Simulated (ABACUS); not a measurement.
## Run report: VO$_{2}$, band-structure run (part 1 of 2)

- system: VO$_{2}$ (C2/m, 3 atoms in the cell)
- method: Kohn-Sham DFT of a periodic cell, OLYP, PseudoDojo NC SR 0.5 PBE standard, spin-polarised (ABACUS 3.10.1)

The structure derives from a Materials Project entry. It belongs to a series of runs on one base structure; here: bands on the converged density.

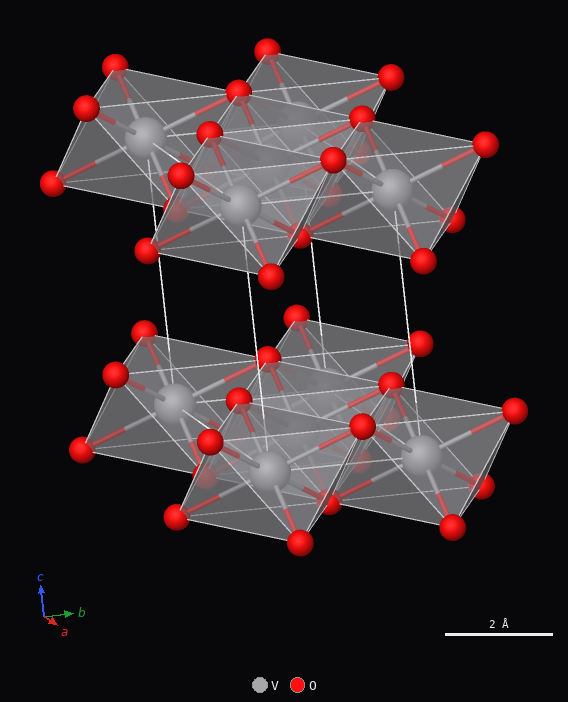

Figure 1. The structure (polyhedral view of the cell 2 times as large as that of the calculation, set on its symmetry axes, seen slightly off an axis; polyhedra are completed across the faces of the cell).

Input file:
```
INPUT_PARAMETERS
suffix              VO2
calculation         nscf
basis_type          pw
pseudo_dir          ./
symmetry            -1
dft_functional      GGA_X_OPTX+GGA_C_LYP
ecutwfc             84.0
pseudo_rcut         10
nspin               2
nbands              24
ks_solver           dav
smearing_method     fd
smearing_sigma      0.00367493
scf_thr             1e-08
scf_nmax            100
mixing_type         broyden
mixing_beta         0.4
init_chg            file
pw_diag_thr         1e-07
out_band            1
kpar                4
```

File STRU:
```
ATOMIC_SPECIES
V 50.9415 V.upf
O 15.9990 O.upf

LATTICE_CONSTANT
5.5618465285

LATTICE_VECTORS
0.8535175737 -0.5210640568 0.0000000000
0.8535175737 0.5210640568 0.0000000000
-0.5276252773 0.0000000000 1.6319737119

ATOMIC_POSITIONS
Cartesian

V
0.0
1
0.0000000000 0.0000000000 0.0000000000 1 1 1 mag 2

O
0.0
2
0.0251512076 0.0000000000 1.3038164379 1 1 1 mag 0
1.1542586627 0.0000000000 0.3281572740 1 1 1 mag 0
```

File KPT:
```
K_POINTS
15
Line
0.00000000 0.00000000 0.00000000 10 // G
-0.50000000 -0.50000000 0.00000000 10 // Y
-0.53228073 -0.53228073 0.21086652 10 // F
-0.50000000 -0.50000000 0.50000000 10 // L
-0.67859560 -0.32140440 0.50000000 1 // I
-0.32140440 0.32140440 0.50000000 10 // I1
0.00000000 0.00000000 0.50000000 10 // Z
-0.46771927 -0.46771927 0.78913348 1 // F1
-0.50000000 -0.50000000 0.00000000 10 // Y
-0.64708627 -0.35291373 0.00000000 1 // X1
-0.35291373 0.35291373 0.00000000 10 // X
0.00000000 0.00000000 0.00000000 10 // G
-0.50000000 0.00000000 0.00000000 1 // N
-0.50000000 0.00000000 0.50000000 10 // M
0.00000000 0.00000000 0.00000000 1 // G
```

Hardware: 4 threads of AMD EPYC (Zen 5), 16 GiB of memory available, shared host.

Launch command:
```bash
OMP_NUM_THREADS=1 mpirun -np 4 abacus > log
```

The program's output:
```
ABACUS v3.10.1

               Atomic-orbital Based Ab-initio Computation at UStc

 ------------------------------------------------------------------------------------

 READING GENERAL INFORMATION
                           global_out_dir = OUT.VO2/
                           global_in_card = INPUT
                               pseudo_dir = ./
                              orbital_dir =
                                    DSIZE = 4
                                    GSIZE = 1

 READING UNITCELL INFORMATION
                                    ntype = 2
                  lattice constant (Bohr) = 5.56185
              lattice constant (Angstrom) = 2.9432

 READING ATOM TYPE 1
                               atom label = V
                      L=0, number of zeta = 1
                      L=1, number of zeta = 1
                      L=2, number of zeta = 1
             number of atom for this type = 1
               magnetization of element 1 = 2

 READING ATOM TYPE 2
                               atom label = O
                      L=0, number of zeta = 1
                      L=1, number of zeta = 1
                      L=2, number of zeta = 1
             number of atom for this type = 2
               magnetization of element 2 = 0

                        TOTAL ATOM NUMBER = 3
CARTESIAN COORDINATES ( UNIT =       5.561846528500 Bohr ).
    atom                   x                   y                   z     mag                  vx                  vy                  vz
tauc_V1            0.0000000000        0.0000000000        0.0000000000  2.0000        0.0000000000        0.0000000000        0.0000000000
tauc_O1            0.0251512076        0.0000000000        1.3038164379  0.0000        0.0000000000        0.0000000000        0.0000000000
tauc_O2            1.1542586627        0.0000000000        0.3281572740  0.0000        0.0000000000        0.0000000000        0.0000000000

                          Volume (Bohr^3) = 249.749
                             Volume (A^3) = 37.0089

 Lattice vectors: (Cartesian coordinate: in unit of a_0)
            +0.853518           -0.521064                  +0
            +0.853518           +0.521064                  +0
            -0.527625                  +0            +1.63197
 Reciprocal vectors: (Cartesian coordinate: in unit of 2 pi/a_0)
            +0.585811           -0.959575           +0.189396
            +0.585811           +0.959575           +0.189396
                   -0                  -0           +0.612755
 The esolver type has been set to : ksdft_pw

                PAO radial cut off (Bohr) = 10

 Read in pseudopotential file is V.upf
                     pseudopotential type = NC
          exchange-correlation functional = PBE
                 nonlocal core correction = 1
                        valence electrons = 13
                                     lmax = 2
                           number of zeta = 4
                     number of projectors = 6
                           L of projector = 0
                           L of projector = 0
                           L of projector = 1
                           L of projector = 1
                           L of projector = 2
                           L of projector = 2
 XC functional updated to : GGA_X_OPTX+GGA_C_LYP
          exchange-correlation functional = GGA_X_OPTX+GGA_C_LYP
                PAO radial cut off (Bohr) = 10

 Read in pseudopotential file is O.upf
                     pseudopotential type = NC
          exchange-correlation functional = PBE
                 nonlocal core correction = 1
                        valence electrons = 6
                                     lmax = 2
                           number of zeta = 2
                     number of projectors = 5
                           L of projector = 0
                           L of projector = 0
                           L of projector = 1
                           L of projector = 1
                           L of projector = 2
 XC functional updated to : GGA_X_OPTX+GGA_C_LYP
          exchange-correlation functional = GGA_X_OPTX+GGA_C_LYP
     initial pseudo atomic orbital number = 18
 The readin total magnetization is 2

 SETUP THE ELECTRONS NUMBER
             electron number of element V = 13
       total electron number of element V = 13
             electron number of element O = 6
       total electron number of element O = 12
            AUTOSET number of electrons:  = 25
                           occupied bands = 13
                                   NBANDS = 24
                                   NLOCAL = 27

%%%%%%%%%%%%%%%%%%%%%%%%%%%%%%%%%%%%%%%%%%%%%%%%%%%%%%%%%%%%%%%%%%%%%%%%%%%%%%%%%%%%%%%%%%%%%%%%%%%%%%%%%%
 Warning: the number of valence electrons in pseudopotential > 5 for V: [Ar] 3d3 4s2
 Pseudopotentials with additional electrons can yield (more) accurate outcomes, but may be less efficient.
 If you're confident that your chosen pseudopotential is appropriate, you can safely ignore this warning.
%%%%%%%%%%%%%%%%%%%%%%%%%%%%%%%%%%%%%%%%%%%%%%%%%%%%%%%%%%%%%%%%%%%%%%%%%%%%%%%%%%%%%%%%%%%%%%%%%%%%%%%%%%

 SETUP THE PLANE WAVE BASIS
 energy cutoff for charge/potential (unit:Ry) = 336
            fft grid for charge/potential = [ 36, 36, 60 ]
                        fft grid division = [ 1, 1, 1 ]
        big fft grid for charge/potential = [ 36, 36, 60 ]
                                     nbxx = 77760
                                     nrxx = 77760

 SETUP PLANE WAVES FOR CHARGE/POTENTIAL
                    number of plane waves = 25957
                         number of sticks = 735

 PARALLEL PW FOR CHARGE/POTENTIAL
     PROC   COLUMNS(POT)             PW
        1            735          25957
 --------------- sum -------------------
        1            735          25957
                            number of |g| = 6780
                                  max |g| = 263.245
                                  min |g| = 0

----------- Double Check Mixing Parameters Begin ------------
mixing_type: broyden
mixing_beta: 0.4
mixing_gg0: 1
mixing_gg0_min: 0.1
mixing_beta_mag: 1.6
mixing_gg0_mag: 0
mixing_ndim: 8
----------- Double Check Mixing Parameters End ------------

 SETUP K-POINTS
                                    nspin = 2
                                   nkstot = 105
K-POINTS DIRECT COORDINATES
 KPOINTS    DIRECT_X    DIRECT_Y    DIRECT_Z  WEIGHT
       1  0.00000000  0.00000000  0.00000000  1.0000
       2 -0.05000000 -0.05000000  0.00000000  1.0000
       3 -0.10000000 -0.10000000  0.00000000  1.0000
       4 -0.15000000 -0.15000000  0.00000000  1.0000
       5 -0.20000000 -0.20000000  0.00000000  1.0000
       6 -0.25000000 -0.25000000  0.00000000  1.0000
       7 -0.30000000 -0.30000000  0.00000000  1.0000
       8 -0.35000000 -0.35000000  0.00000000  1.0000
       9 -0.40000000 -0.40000000  0.00000000  1.0000
      10 -0.45000000 -0.45000000  0.00000000  1.0000
      11 -0.50000000 -0.50000000  0.00000000  1.0000
      12 -0.50322807 -0.50322807  0.02108665  1.0000
      13 -0.50645615 -0.50645615  0.04217330  1.0000
      14 -0.50968422 -0.50968422  0.06325996  1.0000
      15 -0.51291229 -0.51291229  0.08434661  1.0000
      16 -0.51614037 -0.51614037  0.10543326  1.0000
      17 -0.51936844 -0.51936844  0.12651991  1.0000
      18 -0.52259651 -0.52259651  0.14760656  1.0000
      19 -0.52582458 -0.52582458  0.16869322  1.0000
      20 -0.52905266 -0.52905266  0.18977987  1.0000
      21 -0.53228073 -0.53228073  0.21086652  1.0000
      22 -0.52905266 -0.52905266  0.23977987  1.0000
      23 -0.52582458 -0.52582458  0.26869322  1.0000
      24 -0.52259651 -0.52259651  0.29760656  1.0000
      25 -0.51936844 -0.51936844  0.32651991  1.0000
      26 -0.51614037 -0.51614037  0.35543326  1.0000
      27 -0.51291229 -0.51291229  0.38434661  1.0000
      28 -0.50968422 -0.50968422  0.41325996  1.0000
      29 -0.50645615 -0.50645615  0.44217330  1.0000
      30 -0.50322807 -0.50322807  0.47108665  1.0000
[... 75 further k points ...]

           k-point number in this process = 27
       minimum distributed K point number = 26
                             nks(nspin=2) = 54
                          nkstot(nspin=2) = 210

[... K-POINTS CARTESIAN COORDINATES: 54 rows ...]

[... K-POINTS DIRECT COORDINATES: 54 rows ...]

 SETUP PLANE WAVES FOR WAVE FUNCTIONS
     energy cutoff for wavefunc (unit:Ry) = 84
              fft grid for wave functions = [ 36, 36, 60 ]
                    number of plane waves = 4071
                         number of sticks = 211

 PARALLEL PW FOR WAVE FUNCTIONS
     PROC   COLUMNS(POT)             PW
        1            211           4071
 --------------- sum -------------------
        1            211           4071

 SETUP NONLOCAL PSEUDOPOTENTIALS IN PLANE WAVE BASIS
 V non-local projectors:
 projector 1 L=0
 projector 2 L=0
 projector 3 L=1
 projector 4 L=1
 projector 5 L=2
 projector 6 L=2
 O non-local projectors:
 projector 1 L=0
 projector 2 L=0
 projector 3 L=1
 projector 4 L=1
 projector 5 L=2
      TOTAL NUMBER OF NONLOCAL PROJECTORS = 44

 Init Non-Local PseudoPotential table :
 Init Non-Local-Pseudopotential done.

                                     npwx = 3262

 Make real space PAO into reciprocal space.
       max mesh points in Pseudopotential = 1001
     dq(describe PAO in reciprocal space) = 0.01
                                    max q = 1104

 number of pseudo atomic orbitals for V is 4
WARNING: norm of atomic wavefunction # 3 of atomic type V is 0.999996, renormalized
WARNING: norm of atomic wavefunction # 4 of atomic type V is 0.999746, renormalized

 number of pseudo atomic orbitals for O is 2
```

The ABACUS run behind this: 3 atoms in its input, one SCF iteration, on 4 MPI ranks of AMD EPYC 9R45 (Zen 5).
